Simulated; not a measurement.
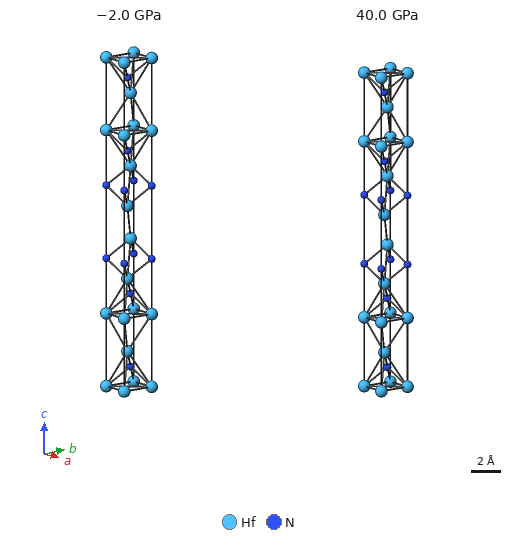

Solid Hf3N2 (set up in R-3m), relaxed (cell and atoms) at several target pressures. The picture shows the first and the last member. Style: ball-and-stick. Shown: the conventional cell (3 times the calculation's cell), slightly off an axis. Lengths and directions refer to the drawn axes.

Computed with an electronic-structure code: DFT PBEsol, scalar-relativistic, plane waves, PAW. Set-up: plane-wave cutoff 420 eV; k-point mesh 12 × 12 × 12; occupations gaussian; smearing width 0.1 eV; no spin polarisation; cell and atoms relaxed; force threshold 0.008 eV/Å.

| pressure (GPa) | volume (Å³/atom) | a (Å) | c (Å) |
| --- | --- | --- | --- |
| −2.0 | 13.740 | 3.203 | 23.193 |
| 0.0 | 13.615 | 3.193 | 23.125 |
| 2.0 | 13.492 | 3.184 | 23.055 |
| 5.0 | ? | ? | ? |
| 10.0 | 13.062 | 3.149 | 22.814 |
| 20.0 | 12.601 | 3.111 | 22.551 |
| 40.0 | 11.857 | 3.047 | 22.113 |

> One row is withheld. What does the calculation give there?

Murnaghan's form V = V₀(1 + B′P/B₀)^(−1/B′), with V₀ = 13.615 Å³ from the row at zero pressure, fits the other rows with B₀ = 224 GPa and B′ = 3.57 (largest miss 0.004 Å³). At 5.0 GPa it gives 13.615 × (1 + 3.57 × 5.0/224)^(−1/3.57) = 13.326 Å³ per atom. The calculation gives 13.322 Å³/atom (a = 3.170 Å, c = 22.960 Å). The estimate is 0.004 Å³/atom too high. From the first member to the last: Hf–Hf 3.131 → 2.921 Å, Hf–Hf 3.203 → 3.047 Å, Hf–Hf 3.192 → 3.073 Å.

The whole series:

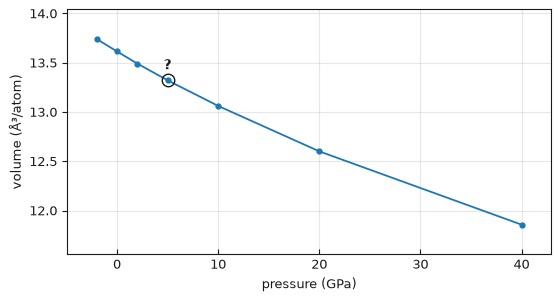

Whether another phase lies lower wasn't checked.

Run times: 7 of the runs behind this (inputs of 5 atoms) took 3.9 to 8.6 min of wall time each (median 4 min), on 1 to 2 threads of Arm Neoverse V1 or Intel Xeon at 2.5 GHz (Skylake/Cascade Lake). For example: PBEsol cell relaxation, 8.6 min on 2 threads. Launch command of the longest: `dft run input.yaml --threads 2 --pin off --max-ram 5120MiB --backend cpu --events-out ev --progress --plain --runs-dir out`. The hosts were shared, and the program was a development build.
